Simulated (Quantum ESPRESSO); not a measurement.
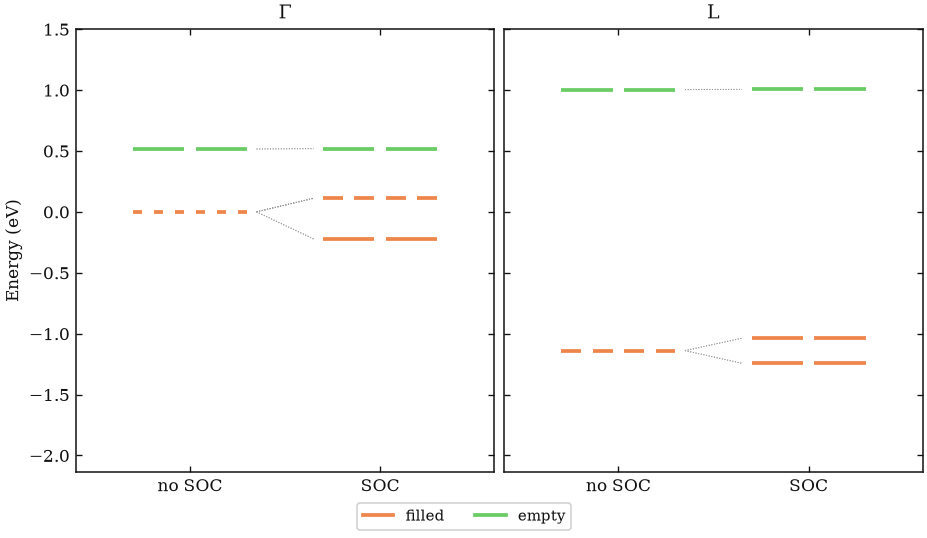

Levels at Γ and L, each bar one state with spin counted. Zero is the valence top without spin-orbit coupling, and the two sets are aligned on the mean of the six top valence states at Γ.

System: zincblende GaAs, space group F-43m, 2 atoms in the primitive cell; cubic a = 5.654 Å. Run without spin-orbit coupling: PBE, PseudoDojo 0.4.1 SR PBE standard, 8×8×8 k mesh, 1143 eV cutoff, Fermi-Dirac smearing of 0.05 eV (Quantum ESPRESSO). Run with it: PBE, PseudoDojo 0.4 FR PBE standard, 8×8×8 k mesh, 1143 eV cutoff, Fermi-Dirac smearing of 0.05 eV (Quantum ESPRESSO 7.5). Neither carries moments.

### How does spin-orbit coupling split the valence top at Γ?

The threefold valence top at Γ (six states with spin) splits into a fourfold level on top and a twofold one 0.33 eV below it, the split-off level.

### What happens to the direct gaps?

The vertical gap goes from 0.52 to 0.41 eV at Γ and from 2.14 to 2.04 eV at L. A third of the splitting is 0.11 eV, which accounts for the change at Γ: the fourfold level rises by about that much.

### And the smallest gap over all k points computed?

It narrows from 0.52 eV (valence top at Γ, conduction bottom at Γ) to 0.41 eV.

The two runs use different potential files, which adds a little to the differences. LDA, GGA and most meta-GGA functionals understate gaps.

Wall time of the runs with 2 atoms in the input: PBE band structure, 75 s on one thread of Arm Neoverse V2; PBE band structure with spin-orbit coupling, 10 min on one thread of Arm Neoverse V1. Each time covers all that its run computed. The hosts were shared with other jobs, which can slow a run.
